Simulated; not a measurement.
# Al$_{18}$As$_{18}$H (cell with a defect): what the fields show

Input file:

```
crystal:
  lattice:
    - [0.0, -7.0003498244, 6.6411715278]
    - [6.0624807833, 3.5001749122, 6.6411715278]
    - [-6.0624807833, 3.5001749122, 6.6411715278]
  atoms:
    - { symbol: Al, position: [0.4446761513, 0.111342818, 0.4446761513] }
    - { symbol: Al, position: [0.111342818, 0.111342818, 0.7780094847] }
    - { symbol: Al, position: [0.4446761513, 0.4446761513, 0.111342818] }
    - { symbol: Al, position: [0.7780094847, 0.111342818, 0.111342818] }
    - { symbol: Al, position: [0.111342818, 0.4446761513, 0.4446761513] }
    - { symbol: Al, position: [0.4446761513, 0.7780094847, 0.7780094847] }
    - { symbol: Al, position: [0.7780094847, 0.4446761513, 0.7780094847] }
    - { symbol: Al, position: [0.111342818, 0.7780094847, 0.111342818] }
    - { symbol: Al, position: [0.7780094847, 0.7780094847, 0.4446761513] }
    - { symbol: Al, position: [0.7224539291, 0.3891205958, 0.3891205958] }
    - { symbol: Al, position: [0.3891205958, 0.3891205958, 0.7224539291] }
    - { symbol: Al, position: [0.7224539291, 0.7224539291, 0.0557872625] }
    - { symbol: Al, position: [0.0559508212, 0.3796693569, 0.0544014043], spin: 0.143 }
    - { symbol: Al, position: [0.3891205958, 0.7224539291, 0.3891205958] }
    - { symbol: Al, position: [0.7224539291, 0.0557872625, 0.7224539291] }
    - { symbol: Al, position: [0.0557872625, 0.7224539291, 0.7224539291] }
    - { symbol: Al, position: [0.3820908395, 0.0515320571, 0.0605643079], spin: 0.143 }
    - { symbol: Al, position: [0.0510214856, 0.0666543424, 0.3846522695], spin: 0.143 }
    - { symbol: As, position: [0.5695460709, 0.2362127375, 0.5695460709] }
    - { symbol: As, position: [0.2294983845, 0.2421713054, 0.8883245902], spin: 0.143 }
    - { symbol: As, position: [0.5695460709, 0.5695460709, 0.2362127375] }
    - { symbol: As, position: [0.894217417, 0.2381275462, 0.2275352797], spin: 0.143 }
    - { symbol: As, position: [0.2362127375, 0.5695460709, 0.5695460709] }
    - { symbol: As, position: [0.5695460709, 0.9028794042, 0.9028794042] }
    - { symbol: As, position: [0.9028794042, 0.5695460709, 0.9028794042] }
    - { symbol: As, position: [0.2275263292, 0.920929575, 0.2352658446], spin: 0.143 }
    - { symbol: As, position: [0.9028794042, 0.9028794042, 0.5695460709] }
    - { symbol: As, position: [0.8473238487, 0.5139905153, 0.5139905153] }
    - { symbol: As, position: [0.5139905153, 0.5139905153, 0.8473238487] }
    - { symbol: As, position: [0.8473238487, 0.8473238487, 0.180657182] }
    - { symbol: As, position: [0.180657182, 0.5139905153, 0.180657182] }
    - { symbol: As, position: [0.5139905153, 0.8473238487, 0.5139905153] }
    - { symbol: As, position: [0.8473238487, 0.180657182, 0.8473238487] }
    - { symbol: As, position: [0.180657182, 0.8473238487, 0.8473238487] }
    - { symbol: As, position: [0.5139905153, 0.180657182, 0.180657182] }
    - { symbol: As, position: [0.180657182, 0.180657182, 0.5139905153] }
    - { symbol: H, position: [0.1594385347, 0.1346135336, 0.1486408779], spin: 0.143 }
  host:
    lattice:
      - [4.0416538556, 0.0, 0.0]
      - [-2.0208269278, 3.5001749122, 0.0]
      - [0.0, 0.0, 6.6411715278]
    atoms:
      - { symbol: Al, position: [0.3333333333, 0.6666666667, 0.0006951207] }
      - { symbol: Al, position: [0.6666666667, 0.3333333333, 0.5006951207] }
      - { symbol: As, position: [0.3333333333, 0.6666666667, 0.3753048793] }
      - { symbol: As, position: [0.6666666667, 0.3333333333, 0.8753048793] }
basis:
  ecutwfc: 420
  xc_grid: 2
kpoints:
  mp_grid: { grid: [2, 2, 2], shift: [0.5, 0.5, 0.5] }
hamiltonian:
  xc: pbe
scf:
  occupations: { method: gaussian, width: 0.01 }
output:
  forces: true
  stress: false
  eigenvalues: true
  populations: true
  charged_corrections:
    defect_position: [0.14285714, 0.14285714, 0.14285714]
    epsilon: [[11.2462, 0.0, 0.0], [0.0, 11.2462, 0.0], [0.0, 0.0, 12.0316]]
  write_density: true
  write_potential: true
  elf: true
  volumetric_format: npy
magnetization:
  spin_polarized: true
relax:
  adjacent_minimum: "off"
  f_tol: 0.025
  max_steps: 45
```

Launched as:

```sh
dft run input.yaml --threads 4 --pin off --max-ram 10240MiB --backend cpu --events-out ev --progress --plain --runs-dir out
```

The fields are those of the run's last geometry, not of the input's.

Spin-polarised.

These are results of an electronic-structure code, DFT PBE, scalar-relativistic, plane waves, PAW, not measurements.

In a PAW calculation such maps are meaningful between the atoms, not at the nuclei.

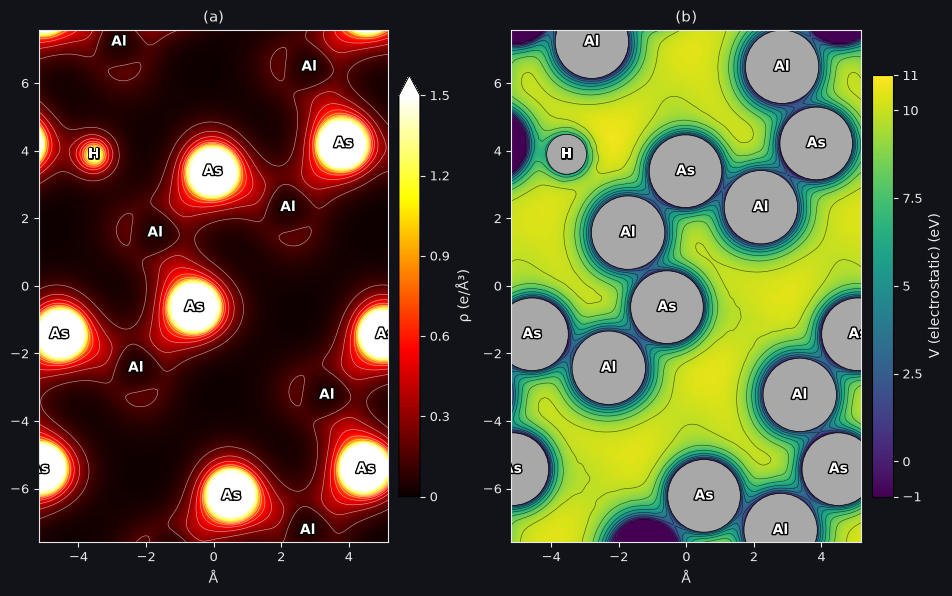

Figure 1. (a) valence charge density (pseudo); (b) electrostatic potential (local pseudopotential plus Hartree) felt by an electron on the (101̄) plane of the calculation cell. Grey discs cover the atomic cores in the potential map.

> What do the fields say about this system?

The plane passes through Al, As and H nuclei. Al–As (2.48 Å): ρ at the midpoint is about 0.46 e/Å³. Between the atoms the lowest density in this plane is 0.01 e/Å³. Outside the cores the potential energy rises away from the atoms and is highest about 1.4 Å from the nearest atoms; its zero is arbitrary.

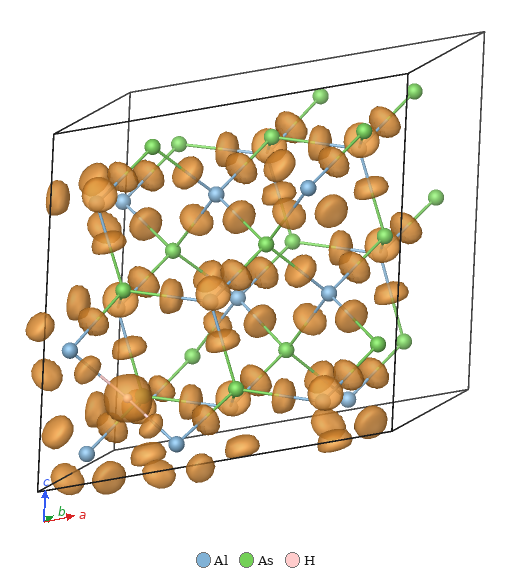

Figure 2. Isosurface of the ELF at 0.85 (orange), seen slightly off an axis. Only the valence region is drawn (cores and ρ < 0.01 e/Å³ removed). Sticks mark near contacts.

> Describe the localisation domains.

The surface consists of 72 regions between bonded Al–As atoms (shared pairs) and one region around a hydrogen nucleus, counted in one cell of 37 atoms. Regions shared between cells count once.


Al–H (1.97 Å): the ELF climbs to about 1 towards the hydrogen. Al–As (2.47 Å): the ELF peaks at about 0.90 between the atoms (localised, covalent bonding).

> Does the calculation make it a metal, or give it a gap?

It is gapped, with a Kohn–Sham gap of 0.37 eV on the k-point mesh (the band edges may lie off the mesh, which would make the gap smaller).

Run time: the PBE relaxation behind this (37 atoms in its input) took 10 min (wall time) on 4 threads of Arm Neoverse V2, with a peak memory of 3.5 GiB. The machine was shared, so the time is rough. The program was a development build.
